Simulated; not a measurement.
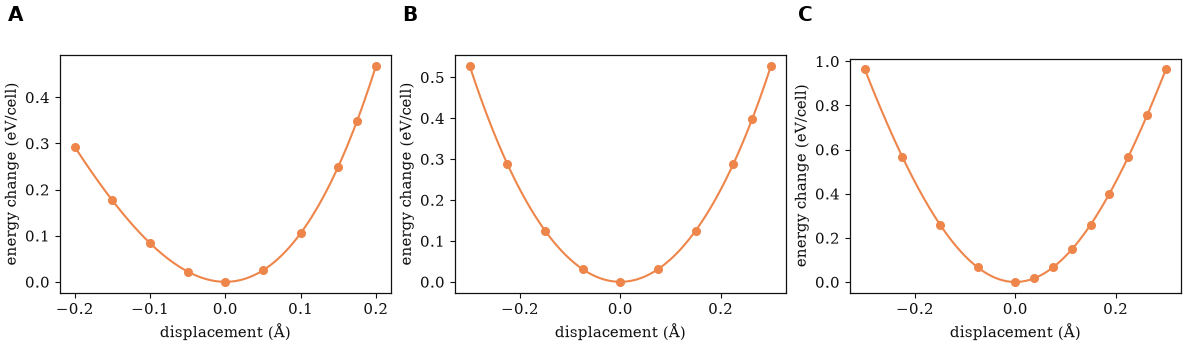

Each panel shows the energy change against displacement for one of these solids: BN, F-43m (No. 216), 6.0 Å³/atom, moved element B, direction [0.0, 0.0, 1.0]; BP, F-43m (No. 216), 11.8 Å³/atom, moved element P, direction [0.57735, -0.57735, -0.57735]; ZnS, P6_3mc (No. 186), 20.2 Å³/atom, moved element Zn, direction [0.70711, -0.70711, 0.0].

Computed with an electronic-structure code: all atoms of one element of a crystal moved along a line, all else fixed, by plane-wave density functional theory with PAW datasets, free energies less that of the undisturbed cell; scalar-relativistic. Level: PBE, no spin polarisation.

Match the panels to the solids.

A is BP (energy change from 0.0000 eV/cell to 0.4673 eV/cell); B is ZnS (energy change from 0.0000 eV/cell to 0.5269 eV/cell); C is BN (energy change from 0.0000 eV/cell to 0.9629 eV/cell).

For BP, limits of the calculation: gap closes along the scan on a mesh chosen for the insulator.

Time and hardware: 25 of the runs behind this (PBE single point; inputs of 2 to 4 atoms) needed 0.79 to 58 s of wall time each (median 2.4 s), on one thread of Arm Neoverse V2. The hosts were shared with other jobs. The program was a development build.
